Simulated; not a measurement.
**Ga4As5: single-point calculation**

The run: single-point calculation of Ga4As5 (slab, 9 atoms in the cell). Method and program: DFT PBE, scalar-relativistic, plane waves, PAW, no spin polarisation.

The structure derives from an entry of the Crystallography Open Database. It belongs to a series of runs on one base structure; here: (1 0 0) slab cut from the bulk. Figures and captions count atoms from 1; the log counts them from 0 in places.

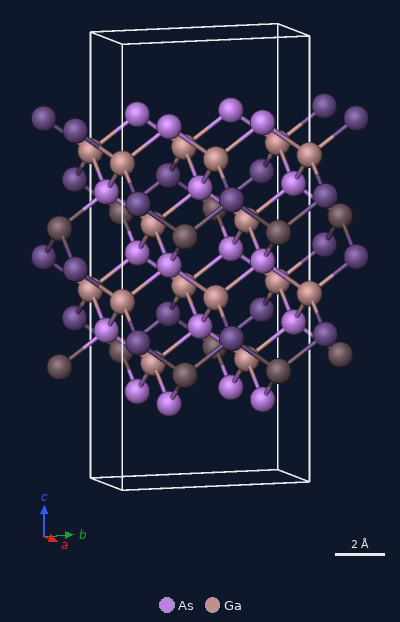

Figure 1. The structure (ball-and-stick view of the 1 × 2 repeat of the cell, with the vacuum cut short, seen slightly off an axis; neighbours outside the cell are drawn fainter). An atom can appear more than once, as a periodic image. Near neighbours in the periodic cell (some may lie outside the picture): As has 2 Ga at 2.49 Å; Ga has 4 As at 2.49 Å; As has 4 Ga at 2.49 Å.

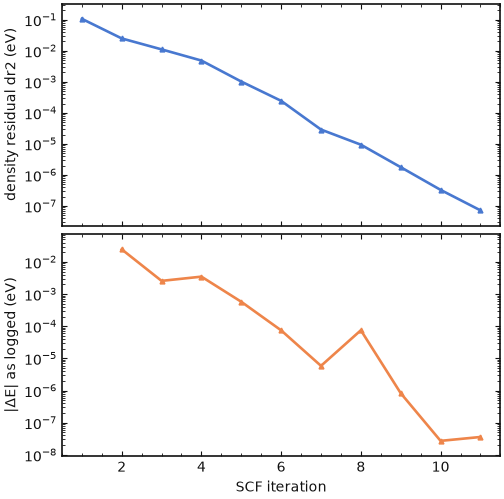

Figure 2. Convergence of the self-consistent field: density residual dr2 and size of the energy change against the SCF iteration. The residual falls at every step.

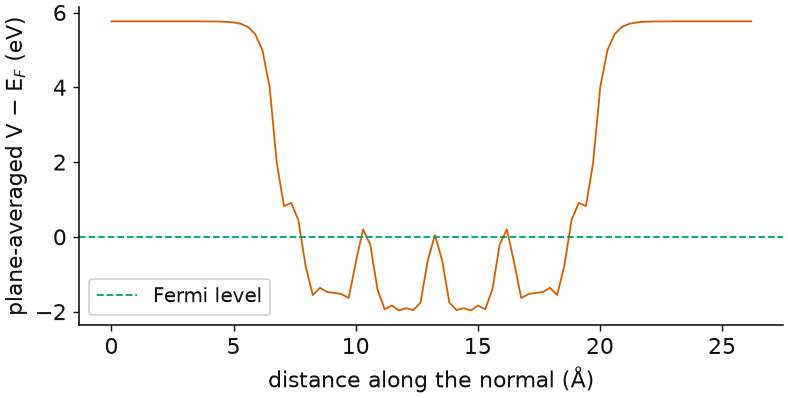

Figure 3. Plane average of the electrostatic potential energy of an electron across the cell, from the Fermi level. The vacuum level lies 5.77 eV above the Fermi level.

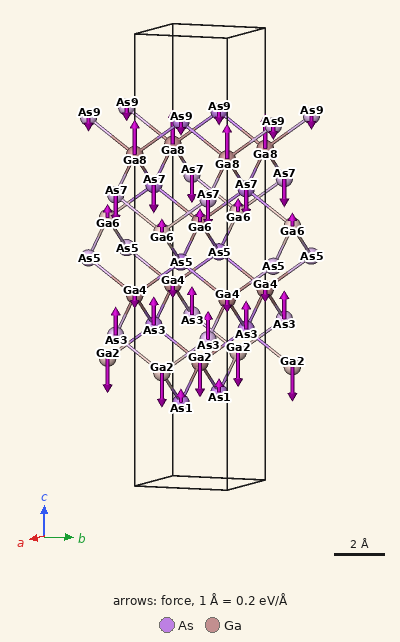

Figure 4. Forces on the atoms as pink arrows (ball-and-stick view of the cell of the calculation, with the vacuum cut short, seen slightly off an axis; neighbours outside the cell are drawn fainter; atoms are numbered from 1 in the order of the input). The largest act on Ga2, Ga8 (0.29 eV/Å); As3, As7 (0.24 eV/Å); As1, As9 (0.12 eV/Å); Ga4, Ga6 (0.11 eV/Å). The geometry is not a stationary point of this energy.

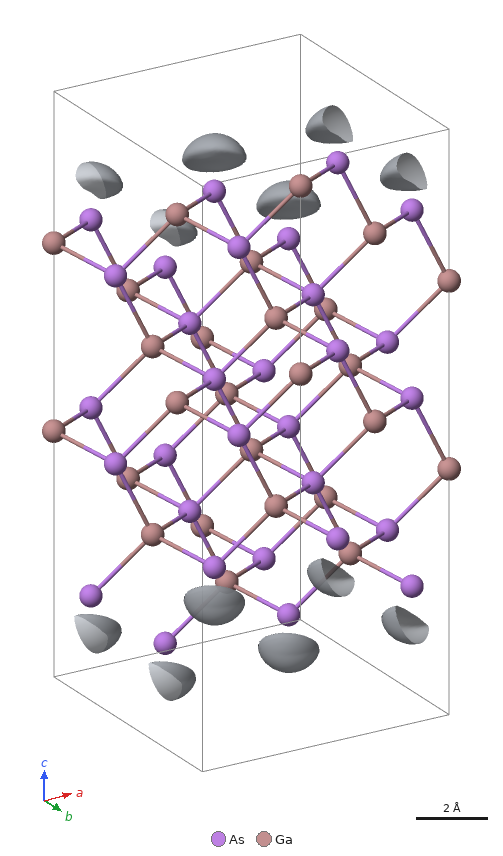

Figure 5. Isosurface of the electron localisation function at 0.8 (grey), seen at an oblique angle. Only the valence region is drawn (cores and ρ < 0.01 e/Å³ removed). Sticks mark near contacts. Values along some short contacts: Ga–As (2.49 Å): the ELF peaks at about 0.75 between the atoms, as expected for localised, shared-pair bonding. The plotted fields are those of the smooth pseudo-waves, so they aren't physical inside the PAW spheres.

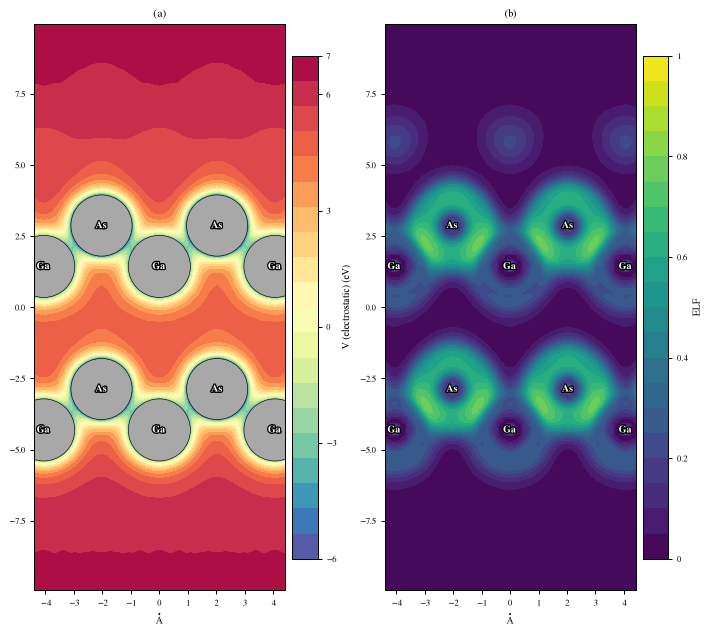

Figure 6. (a) electrostatic potential (local pseudopotential plus Hartree) felt by an electron; (b) ELF on the (100) plane of the calculation cell, a cut from vacuum to vacuum. Grey discs, where drawn, cover atomic cores. Atoms in the plane: Ga and As.

The input and output of the run follow.

The input
```yaml
crystal:
  lattice:
    - [4.0626003765, 0.0, 0.0]
    - [0.0, 4.0626003765, 0.0]
    - [0.0, 0.0, 26.4907691018]
  atoms:
    - { symbol: As, position: [0.0, 0.5, 0.2831174879] }
    - { symbol: Ga, position: [0.5, 0.5, 0.3373381159] }
    - { symbol: As, position: [0.5, 0.0, 0.3915587439] }
    - { symbol: Ga, position: [0.0, 0.0, 0.445779372] }
    - { symbol: As, position: [0.0, 0.5, 0.5] }
    - { symbol: Ga, position: [0.5, 0.5, 0.554220628] }
    - { symbol: As, position: [0.5, 0.0, 0.6084412561] }
    - { symbol: Ga, position: [0.0, 0.0, 0.6626618841] }
    - { symbol: As, position: [0.0, 0.5, 0.7168825121] }
basis:
  ecutwfc: 420
kpoints:
  mp_grid: { grid: [9, 9, 1] }
hamiltonian:
  xc: pbe
scf:
  occupations: { method: gaussian, width: 0.05 }
output:
  forces: true
  stress: true
  eigenvalues: true
  write_density: true
  write_potential: true
  elf: true
  volumetric_format: npy
efield:
  axis: 3
  dipole_correction: true
  ramp_width: 0.04
```

Launch command:
```bash
dft run input.yaml --threads 1 --pin off --max-ram 2560MiB --backend cpu --events-out ev --progress --plain --runs-dir out
```

The program's output
```
Engine: dft, x86_64-unknown-linux-gnu
Pseudopotentials: kind: paw
Pseudopotential: As, paw, valence charge 15, recommended cutoff 420 eV (normal), As.paw
Pseudopotential: Ga, paw, valence charge 13, recommended cutoff 420 eV (normal), Ga.paw
Functional definition: PBE
  parameter kappa = 0.804
  parameter beta = 0.06672455060314922
  exchange = pbe_x(kappa = kappa, mu = beta*pi^2/3)
  correlation = pbe_c(beta = beta)
Crystal: 9 atoms, lattice volume = 437.223 Å³
Basis set: ecut = 420 eV, 8561 PW (Γ), exchange–correlation on 60×60×360 points (8 copies of the dense FFT grid, shifted against one another)
Bands: 77, of which v1, the nominal top of the filled ones, is band 64 counted from 1 (63 counted from 0)
Symmetry: 4 space group operations
k-points: 25 of 81
Non-local potential: As, projectors of the file, l = 0: 2, l = 1: 2, l = 2: 3, l = 3: 1
Non-local potential: Ga, projectors of the file, l = 0: 2, l = 1: 2, l = 2: 3, l = 3: 1
PAW form: soft (Blöchl's): semilocal exchange-correlation on the pseudo side does not see the compensation charge
PAW one-centre angular grid: As, 590 points (default); XC on 64 Gauss nodes
PAW one-centre angular grid: Ga, 590 points (default); XC on 64 Gauss nodes
Initial density: superposition of atomic densities (neutral atoms: chi_scale 0, normalization atom), corrected by the library's trained network
Initial wavefunctions: pseudopotential atomic-orbital guess
Functional: x = pbe(κ = 0.804, μ = 0.2195149727645171), c = pbe(β = 0.06672455060314922)
SCF iter   1: F=—  HF=-39412.714930 eV  |F-HF|=—  |Δ(HF+E_count)|=         —  Δρ=2.54e-3  dr2=1.07e-1  ethr=1.77e-3  p=0.000 e·Å  D=4.67e-14 V/Å  ΔV_dip=-0.00 eV  dr2_dipole=5.52e-8  V_vac-E_F(+/−)=5.76/5.76 eV  ⟨swp⟩=5.9  Hψ=6873  notcnv=0  defer=79
efield: sawtooth ramp at fractional position 0.9800 (placed from the atoms, in the widest stretch of the axis that holds none; the zero of the levels goes with the place), width 0.0400; the density the first Hamiltonian is built on has a dipole p = 0.000 e·Å; the dipole correction subtracts the counter field D = 4.67e-14 V/Å, which shifts the + side's vacuum level by -0.00 eV against the − side's; the planar-averaged density in the ramp window peaks in size at 5.2e-6 e/Å³
preconditioner: auto → LDOS  [metal: Δε(μ)=0.009 eV  Ē_g=13.662 eV  σ=0.050 eV  W_gap=0.10  n_scr=82 (ndim 8)  ℏωp=15.6 eV  f_vac=0.474  D(μ)=8.13/eV (n_scr^D=50)  β→1.0]
SCF iter   2: F=—  HF=-39412.690331 eV  |F-HF|=—  |Δ(HF+E_count)|=   2.46e-2  Δρ=1.26e-3  dr2=2.50e-2  ethr=8.42e-5  p=0.000 e·Å  D=4.28e-5 V/Å  ΔV_dip=-0.00 eV  dr2_dipole=9.16e-6  V_vac-E_F(+/−)=5.74/5.74 eV  ⟨swp⟩=2.9  Hψ=3498  notcnv=0  defer=179
SCF iter   3: F=—  HF=-39412.692900 eV  |F-HF|=—  |Δ(HF+E_count)|=   2.57e-3  Δρ=1.13e-3  dr2=1.11e-2  ethr=1.97e-5  p=0.000 e·Å  D=7.78e-6 V/Å  ΔV_dip=-0.00 eV  dr2_dipole=2.15e-6  V_vac-E_F(+/−)=5.76/5.76 eV  ⟨swp⟩=2.0  Hψ=2903  notcnv=0  defer=179
SCF iter   4: F=—  HF=-39412.689421 eV  |F-HF|=—  |Δ(HF+E_count)|=   3.48e-3  Δρ=4.06e-4  dr2=4.84e-3  ethr=8.70e-6  p=0.000 e·Å  D=1.55e-5 V/Å  ΔV_dip=-0.00 eV  dr2_dipole=6.94e-8  V_vac-E_F(+/−)=5.75/5.75 eV  ⟨swp⟩=2.0  Hψ=2679  notcnv=0  defer=179
SCF iter   5: F=—  HF=-39412.688847 eV  |F-HF|=—  |Δ(HF+E_count)|=   5.75e-4  Δρ=1.37e-4  dr2=1.02e-3  ethr=3.81e-6  p=0.000 e·Å  D=1.04e-5 V/Å  ΔV_dip=-0.00 eV  dr2_dipole=2.81e-8  V_vac-E_F(+/−)=5.76/5.76 eV  ⟨swp⟩=2.0  Hψ=2425  notcnv=0  defer=179
SCF iter   6: F=—  HF=-39412.688772 eV  |F-HF|=—  |Δ(HF+E_count)|=   7.44e-5  Δρ=9.36e-5  dr2=2.44e-4  ethr=8.06e-7  p=0.000 e·Å  D=1.16e-6 V/Å  ΔV_dip=-0.00 eV  dr2_dipole=6.59e-8  V_vac-E_F(+/−)=5.77/5.77 eV  ⟨swp⟩=1.8  Hψ=1816  notcnv=0  defer=179
SCF iter   7: F=—  HF=-39412.688766 eV  |F-HF|=—  |Δ(HF+E_count)|=   5.85e-6  Δρ=4.51e-5  dr2=2.90e-5  ethr=1.92e-7  p=-0.000 e·Å  D=-2.94e-6 V/Å  ΔV_dip=0.00 eV  dr2_dipole=9.25e-9  V_vac-E_F(+/−)=5.77/5.77 eV  ⟨swp⟩=2.0  Hψ=1938  notcnv=0  defer=179
SCF iter   8: F=—  HF=-39412.688841 eV  |F-HF|=—  |Δ(HF+E_count)|=   7.49e-5  Δρ=1.94e-5  dr2=9.45e-6  ethr=2.28e-8  p=-0.000 e·Å  D=-2.06e-6 V/Å  ΔV_dip=0.00 eV  dr2_dipole=2.56e-9  V_vac-E_F(+/−)=5.77/5.77 eV  ⟨swp⟩=2.0  Hψ=2708  notcnv=0  defer=179
SCF iter   9: F=—  HF=-39412.688841 eV  |F-HF|=—  |Δ(HF+E_count)|=   8.26e-7  Δρ=1.00e-5  dr2=1.78e-6  ethr=7.44e-9  p=-0.000 e·Å  D=-1.77e-6 V/Å  ΔV_dip=0.00 eV  dr2_dipole=3.12e-10  V_vac-E_F(+/−)=5.77/5.77 eV  ⟨swp⟩=2.4  Hψ=2931  notcnv=0  defer=179
SCF iter  10: F=—  HF=-39412.688840 eV  |F-HF|=—  |Δ(HF+E_count)|=   2.72e-8  Δρ=6.29e-6  dr2=3.31e-7  ethr=1.40e-9  p=-0.000 e·Å  D=-6.34e-7 V/Å  ΔV_dip=0.00 eV  dr2_dipole=1.48e-9  V_vac-E_F(+/−)=5.77/5.77 eV  ⟨swp⟩=2.0  Hψ=2696  notcnv=0  defer=179
SCF iter  11: F=-39412.688840 eV  HF=-39412.688840 eV  |F-HF|=2.49e-8  |Δ(HF+E_count)|=   3.59e-8  Δρ=2.87e-6  dr2=7.25e-8  ethr=7.87e-11  p=-0.000 e·Å  D=-1.50e-7 V/Å  ΔV_dip=0.00 eV  dr2_dipole=9.07e-11  V_vac-E_F(+/−)=5.77/5.77 eV  ⟨swp⟩=17.8  Hψ=14887  notcnv=0
SCF 1 converged in 11 iterations: F = -39412.688840 eV  dr2 = 7.25e-8
  greatest PAW one-centre occupation: 0.999 electrons in one spin orbital (limit 2), on the As atom at site 8 (counted from 0), in its partial waves of l = 2
WARN: The output density's exchange-correlation potential varies sharply where the density is thin. Do not read a vacuum level from v_tot or v_xc, or from such a field of the output density. On a cell that repeats whose density bears no net charge and no dipole along the vacuum's axis use v_es (v_loc + v_h of the components); under efield.dipole_correction with no amplitude use v_es + v_field, which holds any external_charges[].barrier, or the levels of the report's work_function block, which leave it out; under a non-zero efield.amplitude the vacuum is tilted and has no level; on a cell that repeats and bears such a dipole with no correction it is tilted too, and efield.dipole_correction with no amplitude gives each side of its ramp a level where efield: is served; in a cell that repeats whose density bears a net charge (total_charge, or a fill off its count) it is curved and has none; of a slab under crystal.periodic whose density bears no net charge use v_es, which has a level on each side, short of where the two are joined; of another it falls or rises all the way out and has none; of a slab beside external_charges read slab_vacuum_level instead, which it has where they leave it neutral. The grid or the basis barely resolves most such structure, and the values can differ between equally converged runs; as a rule a tighter scf.convergence.dr2_threshold does not remove it. Where the density itself ripples (under the LDA too) a higher basis.ecutwfc lessens it. The files hold the spikes' plane waves up to the density's cutoff. Files: v_tot_of_output_density and the like, and their columns of v_z.tsv (output.write_potential); v_xc_of_output_density and the like, and their columns of v_comp_z.tsv (output.write_potential_components). Measured: with its Gaussian average of σ = 0.25 Å subtracted twice, the exchange-correlation potential is over 0.1 eV at 5 of the grid points where the equally averaged density (valence and model cores) is under 1e-3 e/Å³, and 0.162 eV at the most among them, at an averaged density of 1.0e-3 e/Å³. The input density's (outcome.potential() and, of a run that writes arrays, v_tot and v_xc) is over 0.1 eV, so measured, at 54 points of its own thin density, 0.164 eV at the most. See output.write_potential in the manual, Limitations
SCF converged after 11 iterations
Free energy (F): -39412.688840 eV
Harris-Foulkes:  -39412.688840 eV  (|F-HF|=2.49e-8)
Internal energy: -39412.677636 eV  (E = F + TS)
E sigma→0 (E₀):  -39412.683238 eV
Entropy (-TS):   -0.011204 eV (-1.245 meV/atom)
Fermi energy:    0.610984 eV
Dipole field:    D = -0.000009 V/Å  (p = -0.000021 e·Å, saw-weighted, corrected)
Work function:   Φ+ = 5.7685 eV   Φ− = 5.7683 eV
Levels:          The Fermi level and band energies are counted from a zero that moves with the ramp; work functions are not
--- Per-component energies (eV) ---
  E_band       = -2408.979637
  E_kinetic    = 969.206326
  E_local      = -119266.386010  (includes V_loc(G=0)·N_el)
  E_nonlocal   = -1656.398294
  E_hartree    = 59322.769176
  E_xc         = -666.769441
  E_vxc        = -620.248602  (∫ρ·V_xc dr)
  E_paw        = -17128.758340  (= ΣΔE_a)
  E_vpaw       = -480.728943  (= ΣTr[D̂ρ^β])
  E_aug_tail   = -0.000451  (compensation charges beyond the density's cutoff)
  E_efield     = 0.000000  (sawtooth field / dipole correction)
  E_vefield    = 0.000000  (∫n·V_field dr)
  E_ewald      = 39013.659398
  E_smearing   = -0.011204  (= −TS)
  E_closure    = -0.000000  (closes the sum)
  Σ components = -39412.688840   (vs F -39412.688840, Δ=0.00e0)
--- Forces (eV/Å), atoms counted from 1 ---
  atom   1  As     0.00000000     0.00000000     0.11636030
  atom   2  Ga     0.00000000     0.00000000    -0.28792829
  atom   3  As     0.00000000     0.00000000     0.23598098
  atom   4  Ga     0.00000000     0.00000000    -0.11159201
  atom   5  As     0.00000000     0.00000000    -0.00000064
  atom   6  Ga     0.00000000     0.00000000     0.11159278
  atom   7  As     0.00000000     0.00000000    -0.23598157
  atom   8  Ga     0.00000000     0.00000000     0.28793195
  atom   9  As     0.00000000     0.00000000    -0.11636069
  max |Σ_I F_I| component: 2.81e-6 eV/Å
--- Stress (GPa, compression-positive) ---
       -0.960058       0.000000       0.000000
        0.000000      -0.960064       0.000000
        0.000000       0.000000       0.039962
  P = ⅓ Tr σ = -0.6267 GPa (-6.267 kbar)
--- Band table (eV; the first three rows and the last of 25) ---
  k-point 0: bands = ["-34.4195", "-34.4195", "-34.4171", "-34.4136", "-34.4079", "-34.3451", "-34.3451", "-34.3410", "-34.3410", "-34.3323", "-34.3323", "-34.3188", "-34.3188", "-34.3129", "-34.3129", "-34.2286", "-34.2286", "-34.1961", "-34.1961", "-34.1744", "-34.1744", "-34.0737", "-34.0737", "-34.0669", "-34.0669", "-13.9759", "-13.9276", "-13.8922", "-13.8922", "-13.8702", "-13.8702", "-13.8495", "-13.8392", "-13.8265", "-13.8211", "-13.5334", "-13.5324", "-13.4941", "-13.4939", "-13.4485", "-13.4483", "-13.4303", "-13.4299", "-13.3978", "-13.3976", "-11.4190", "-10.8537", "-10.1645", "-9.2312", "-8.9898", "-5.1023", "-3.6879", "-2.1327", "-1.5093", "-1.5093", "-0.9012", "-0.9012", "-0.5341", "-0.1615", "-0.1615", "0.6368", "0.6368", "0.9117", "1.7545", "1.7545", "2.3333", "2.5737", "2.5908", "3.1151", "3.2121", "3.6421", "4.0605", "4.2799", "5.2807", "5.2807", "5.9450", "6.1261"]
  k-point 1: bands = ["-34.4196", "-34.4195", "-34.4170", "-34.4136", "-34.4079", "-34.3452", "-34.3451", "-34.3410", "-34.3409", "-34.3324", "-34.3323", "-34.3187", "-34.3187", "-34.3129", "-34.3129", "-34.2285", "-34.2285", "-34.1961", "-34.1961", "-34.1744", "-34.1744", "-34.0737", "-34.0737", "-34.0669", "-34.0668", "-13.9745", "-13.9264", "-13.8967", "-13.8916", "-13.8732", "-13.8708", "-13.8476", "-13.8385", "-13.8270", "-13.8221", "-13.5336", "-13.5303", "-13.4949", "-13.4937", "-13.4545", "-13.4483", "-13.4298", "-13.4263", "-13.3987", "-13.3985", "-11.3321", "-10.7765", "-10.1059", "-9.1947", "-8.9720", "-5.1205", "-3.8338", "-2.4874", "-1.8555", "-1.4335", "-1.2711", "-1.0864", "-0.8392", "-0.1826", "-0.1266", "0.5068", "0.6235", "0.7582", "1.4267", "1.7774", "2.6803", "2.7715", "3.1032", "3.2756", "3.5687", "3.9981", "4.3932", "4.6966", "5.3035", "5.3168", "5.9537", "6.1856"]
  k-point 2: bands = ["-34.4197", "-34.4195", "-34.4167", "-34.4135", "-34.4079", "-34.3453", "-34.3451", "-34.3410", "-34.3407", "-34.3325", "-34.3323", "-34.3186", "-34.3183", "-34.3130", "-34.3129", "-34.2284", "-34.2282", "-34.1962", "-34.1962", "-34.1744", "-34.1744", "-34.0738", "-34.0737", "-34.0669", "-34.0666", "-13.9718", "-13.9255", "-13.9065", "-13.8898", "-13.8790", "-13.8724", "-13.8434", "-13.8364", "-13.8284", "-13.8246", "-13.5377", "-13.5241", "-13.4934", "-13.4931", "-13.4677", "-13.4479", "-13.4289", "-13.4195", "-13.4010", "-13.4008", "-11.0815", "-10.5588", "-9.9555", "-9.1412", "-8.9112", "-5.2033", "-4.2924", "-3.2999", "-2.4953", "-2.2025", "-1.3986", "-1.2151", "-0.6672", "-0.3886", "-0.0453", "0.1703", "0.5636", "0.6236", "0.8935", "1.8352", "2.8046", "2.9605", "3.0702", "3.3530", "4.9117", "4.9983", "5.1362", "5.3735", "5.8071", "5.8926", "6.1772", "6.3546"]
  k-point 24: bands = ["-34.4199", "-34.4199", "-34.4154", "-34.4130", "-34.4083", "-34.3454", "-34.3454", "-34.3402", "-34.3402", "-34.3327", "-34.3327", "-34.3173", "-34.3172", "-34.3133", "-34.3133", "-34.2274", "-34.2274", "-34.1965", "-34.1965", "-34.1745", "-34.1745", "-34.0740", "-34.0740", "-34.0661", "-34.0661", "-13.9962", "-13.9421", "-13.9300", "-13.8711", "-13.8596", "-13.8592", "-13.8446", "-13.8444", "-13.8276", "-13.8274", "-13.5380", "-13.5372", "-13.4957", "-13.4955", "-13.4556", "-13.4554", "-13.4154", "-13.4151", "-13.4018", "-13.4016", "-9.4368", "-9.2859", "-9.2771", "-8.5020", "-8.5015", "-5.6877", "-5.5903", "-5.2535", "-5.2390", "-2.4235", "-2.3964", "-1.9187", "-1.8079", "-1.7977", "-1.6617", "-1.4749", "-0.1757", "-0.1303", "-0.0166", "0.0203", "3.1080", "3.2142", "3.3276", "3.4765", "4.5758", "4.7209", "4.7532", "5.1887", "6.1405", "7.1301", "7.2969", "7.7368"]
```

Summary

| quantity | value |
| --- | --- |
| outcome | converged |
| electrons treated | 127 |
| free energy | −39412.6888 eV |
| work function, top face | 5.77 eV |
| work function, bottom face | 5.77 eV |
| Fermi energy | 0.611 eV |
| gap on the k-point mesh | none (metallic) |
| work function (upper face) | 5.77 eV |
| largest force (length of the vector) | 0.288 eV/Å |
| hardware | 1 thread of Intel Xeon (Granite Rapids), 192 GiB of memory available, shared host |
| wall time | 58 s |
| peak memory | 0.95 GiB |

Notes

The program warns: the exchange-correlation potential is rough where the density is thin.
